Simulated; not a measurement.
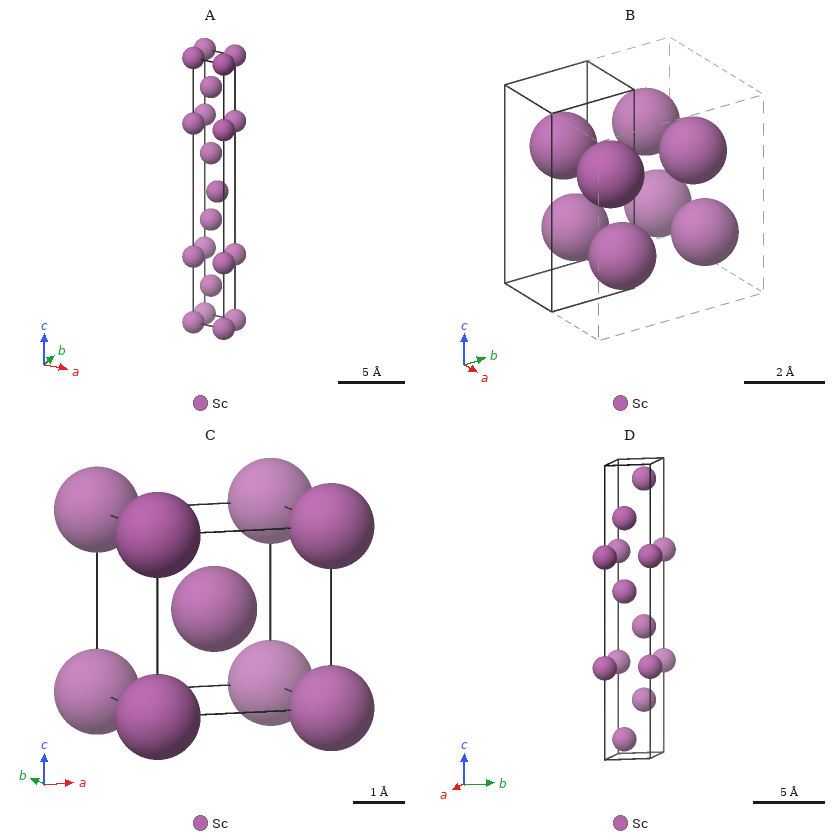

Four structures of Sc, each relaxed to rest (conventional cells in solid outline, small ones repeated, each panel with its own scale). Method: DFT PBE, scalar-relativistic, plane waves, PAW, without spin polarisation.

**Give the type and space group of each panel.**

A: 8 atoms a cell on a primitive hexagonal lattice, P-6m2; B: hexagonal close-packed (Mg type), P6_3/mmc; C: body-centred cubic (W type), Im-3m; D: 8 atoms a cell on a primitive hexagonal lattice, P-3m1.

**Rank them by energy, lowest first.**

B, then A (+12 meV/atom), D (+23 meV/atom) and C (+105 meV/atom), energies at zero smearing.

**Collect the results in a table.**

| panel | structure | E − E(lowest) (meV/atom) | volume (Å³/atom) | gap (eV) |
| --- | --- | --- | --- | --- |
| B | P6_3/mmc | 0 | 24.6 | metal |
| A | P-6m2 | 12 | 24.6 | metal |
| D | P-3m1 | 23 | 24.6 | metal |
| C | Im-3m | 105 | 24.9 | metal |

Some of these may be structure types tried for this composition rather than known phases, and the most stable form need not be among them. Gaps are taken on the k-mesh, the band path or extra points of each run.

Time and hardware: 4 timed runs behind this (PBE cell relaxation) took 14 s to 2.2 min of wall time each, on one thread of Arm Neoverse V2 or Intel Xeon 6975P-C (Granite Rapids), where recorded. Some hosts were shared, and the program was a development build.
